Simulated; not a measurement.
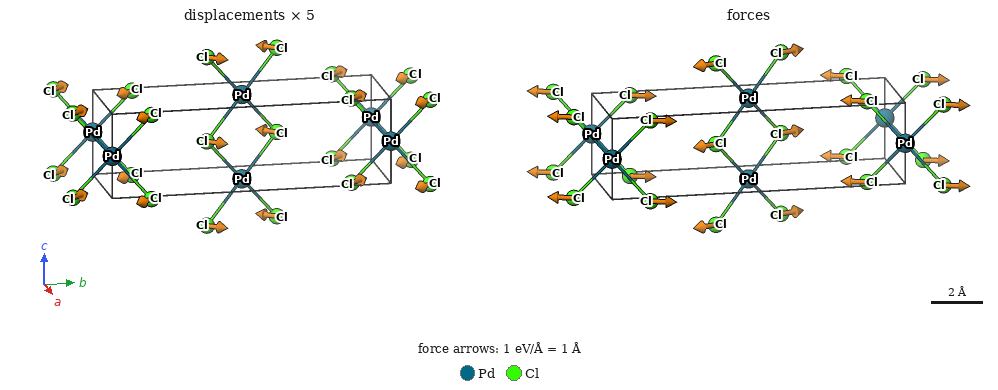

Left: a symmetric starting cell of PdCl2 (made from another compound by putting Pd in place of Pt), with orange arrows for the displacements applied to it (without the part that the change of the cell carries along). Right: the displaced structure with the computed forces. Besides, the cell is strained by +5.2 % along b, +4.5 % along a, −4.2 % along c (volume +5.3 %). The picture is a ball-and-stick view of the cell of the calculation, seen slightly off an axis.

The calculation used DFT PBE, scalar-relativistic, plane waves, PAW. Settings: plane-wave cutoff 420 eV; k-point mesh 8 × 4 × 8; occupations gaussian; smearing width 0.02 eV; no spin polarisation.

Q: Where do the forces point?

A: The Cl atoms are displaced by 0.19 Å relative to the cell. No relaxation follows. The starting cell wasn't computed here and needn't be at equilibrium, so the pressure needn't be due to the change alone. The pressure is 5.7 GPa (not all of it need come from the change, since the unchanged cell can be under pressure at this level too). The principal stresses (compression positive) are 9.0 GPa along c, 6.3 GPa along b, 1.8 GPa along a. The largest forces, 1.1 eV/Å, act on 4 Cl atoms of the calculation's cell. The forces point partly back along the displacements (cosine −0.52). Some distances before and after: Cl–Pd 2.326 → 2.256 Å. The space group stays Pnnm (No. 58).

Run time: the PBE single point behind this (6 atoms in its input) took 17 s (wall time) on one thread (processor not recorded). The program was a development build.
